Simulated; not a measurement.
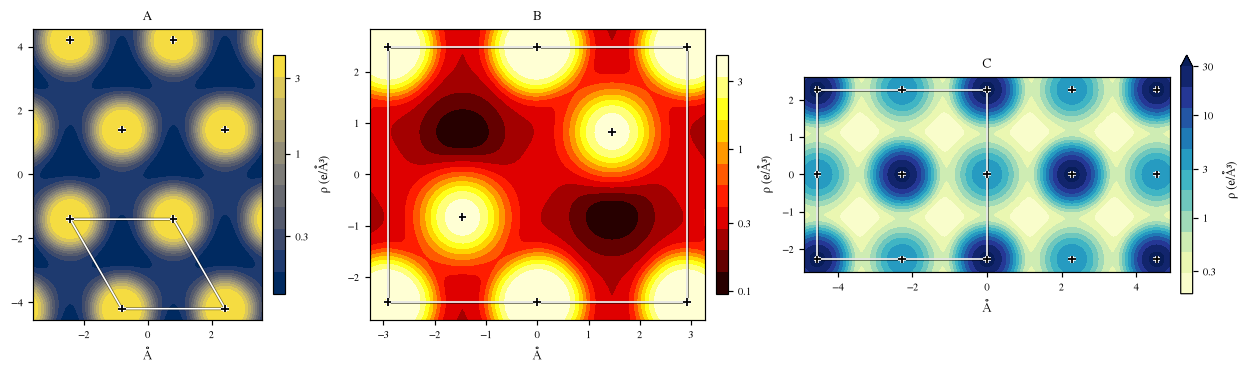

The valence charge density (pseudo) of 3 systems, each on a plane through atoms (crosses mark nuclei in the plane).

All numbers below come from DFT PBE, scalar-relativistic, plane waves, PAW.

System 1: TaN, the (110) plane of the conventional cell. Space group P6₃/mmc; computed pressure about 18 GPa in this cell.

System 2: HfN, the (100) plane of the conventional cell. Space group Fm-3m; computed without spin polarisation.

```
Hf N
1.0
     4.54779    0.00000    0.00000
     0.00000    4.54779    0.00000
     0.00000    0.00000    4.54779
Hf N
4 4
Direct
  0.00000 0.00000 0.00000
  0.50000 0.50000 0.00000
  0.50000 0.00000 0.50000
  0.00000 0.50000 0.50000
  0.50000 0.00000 0.00000
  0.00000 0.50000 0.00000
  0.00000 0.00000 0.50000
  0.50000 0.50000 0.50000
```

System 3: Zr, the (001) plane of the conventional cell. Space group P6₃/mmc; a cell that goes back to a database of computed crystals (as listed there, or changed since), not necessarily the ambient phase.

**Which map belongs to which system?**

Panel A is system 3, Zr: the plane holds Zr. Zr–Zr (3.23 Å): ρ at the midpoint is about 0.17 e/Å³. Panel B is system 1, TaN: the plane holds Ta and N. Ta–N (2.21 Å): ρ at the midpoint is about 0.55 e/Å³. Panel C is system 2, HfN: the plane holds Hf and N. Hf–N (2.27 Å): the density is about 0.49 e/Å³ at the midpoint.

Timing: 3 timed runs behind this (PBE cell relaxation; inputs of 2 to 4 atoms) needed 34 to 89 s of wall time each, on one thread of Intel Xeon Platinum 8259CL (Skylake/Cascade Lake) or Intel Xeon at 2.5 GHz (Skylake/Cascade Lake). Launch command of the longest: `dft run input.yaml --threads 1 --pin off --max-ram 3072MiB --backend cpu --events-out ev --progress --plain --runs-dir out`. The hosts were shared, so the times are rough. The program was a development build.
